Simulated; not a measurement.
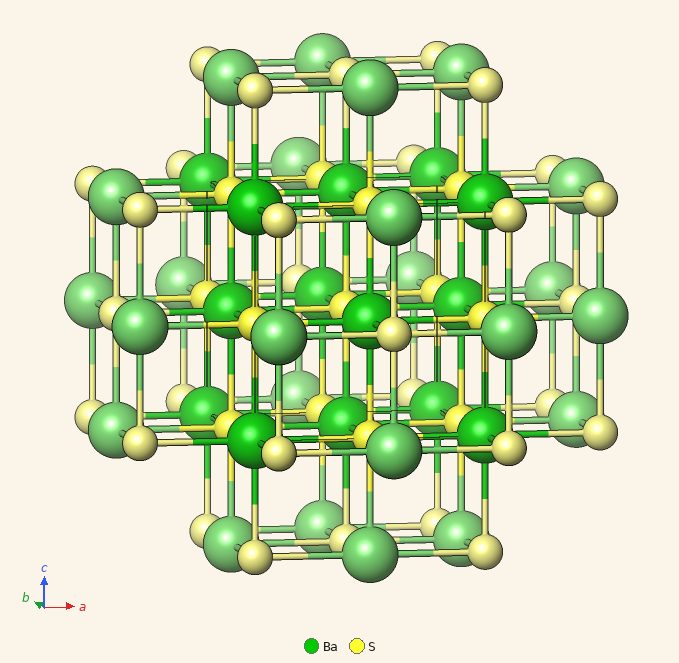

An orthographic ball-and-stick view of the structure, slightly off an axis. Thin lines show the conventional unit cell, with boundary atoms drawn in all their periodic places. Bonds that leave the box are completed with the atoms at their other ends, in fainter colours.

BaS, rock salt (NaCl type), space group Fm-3m (No. 225), a = 6.424 Å, b = 6.424 Å, c = 6.424 Å, α = 90.00°, β = 90.00°, γ = 90.00°. Its origin is a structure as deposited in the Crystallography Open Database. Earlier steps of the study may have refined or changed the cell and positions. It went into a calculation with the program.

This one geometry was computed with an electronic-structure code (DFT, plane waves, PAW) at three levels of theory: PBE, r2SCAN and HSE06. It was relaxed beforehand with r2SCAN.

> How does the band gap change with the level of theory?

PBE: a gap of 2.23 eV, indirect; r2SCAN: a gap of 2.58 eV, indirect; HSE06: a gap of 3.14 eV, indirect.

> Collect the results in a table.

| level | cutoff (eV) | k-mesh of the run's cell | gap (eV) | pressure (GPa) |
| --- | --- | --- | --- | --- |
| PBE | 420 | 8×8×8 | 2.23 | 0.1 |
| r2SCAN | 500 | 8×8×8 | 2.58 | 0.0 |
| HSE06 | 420 | 6×6×6 | 3.14 | -0.3 |

Gaps are taken on the k-mesh or band path of each run.

Wall-clock times with 2 atoms in the input: PBE single point, 0.81 s; r2SCAN single point, 1.8 s; HSE06 single point, 46 s. They ran on 4 threads of Intel Xeon Platinum 8259CL (Skylake/Cascade Lake). The times give a sense of scale, and aren't a controlled comparison. The hosts were shared, so the times are rough. The program was a development build.
